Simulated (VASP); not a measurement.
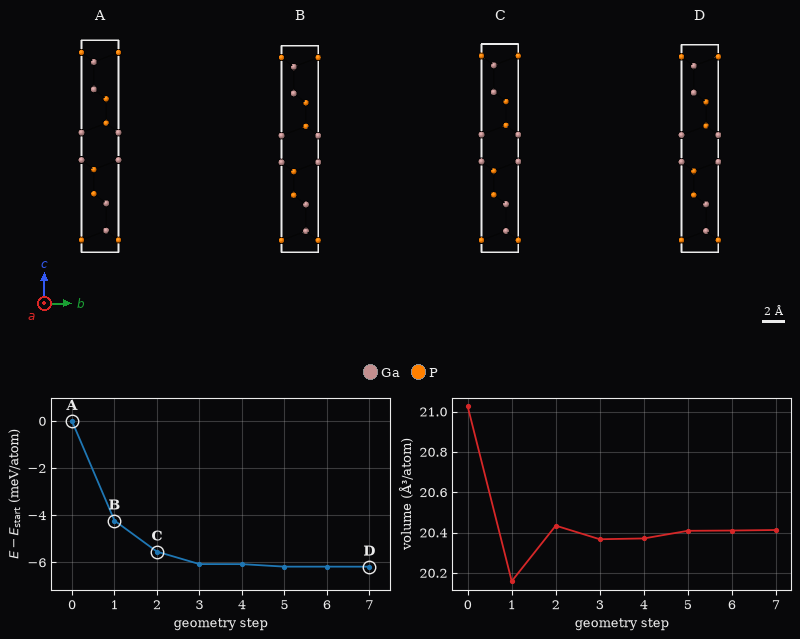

Frames of a relaxation of solid GaP (set up in R-3m), marked on the history of the run. The picture is a ball-and-stick view of the conventional cell (3 times the calculation's cell), seen along the a axis. Lengths and directions refer to the drawn axes.

The run lets cell and atoms move.

Method: VASP 6.6.1, Kohn-Sham DFT of a periodic cell, PBEsol, VASP PAW PBE potentials, recommended.

The input:
```
SYSTEM = GaP
PREC = Accurate ; ENCUT = 600
EDIFF = 1E-7 ; ISMEAR = 0
SIGMA = 0.02 ; LREAL = .FALSE.
LASPH = .TRUE. ; NELM = 60
ALGO = Normal ; ISIF = 3
LWAVE = .FALSE. ; LCHARG = .FALSE.
GGA = PS ; IBRION = 2
NSW = 90 ; EDIFFG = -0.005
```

Launched with:
```bash
cat potpaw_PBE.64/Ga_d/POTCAR potpaw_PBE.64/P/POTCAR > POTCAR
mpirun -np 1 vasp_std > vasp.out
```

What happens along the run?

The largest moves relative to the cell, 0.011 Å, are those of P atoms. Ga stays in place. Cell: a = b 3.886 → 3.869 Å (−0.4 %), c 19.292 → 18.896 Å (−2.1 %). Volume −2.9 %. Among the contacts that change: Ga–Ga 2.494 → 2.443 Å, P–P 2.214 → 2.191 Å, Ga–P 2.403 → 2.384 Å. The space group stays R-3m (No. 166). Over 7 geometry steps the energy falls by 6.2 meV per atom. The largest force component goes from 0.018 to 0.0023 eV/Å. The pressure goes from −2.20 to −0.01 GPa. From step 0 to 1: volume −4.1 %, energy −4.2 meV per atom. From step 1 to 2: volume +1.4 %, energy −1.3 meV per atom. From step 2 to 7: volume −0.1 %, energy −0.6 meV per atom.

```
step  E − E(0), meV/atom  largest force component, eV/Å  pressure, GPa  volume, Å³/atom
   0                0.00                         0.0176          -2.20           21.026
   1               -4.22                         0.3584           1.12           20.159
   2               -5.54                         0.2220          -0.04           20.435
   3               -6.07                         0.0250           0.15           20.367
   4               -6.07                         0.0216           0.15           20.371
   5               -6.18                         0.0081           0.01           20.409
   6               -6.18                         0.0091           0.01           20.410
   7               -6.18                         0.0023          -0.01           20.413
```

The PBEsol cell relaxation behind this (4 atoms in its input) took 3.2 min on one MPI rank of Intel Xeon Platinum 8375C (Ice Lake). The host was shared, so the time is rough.
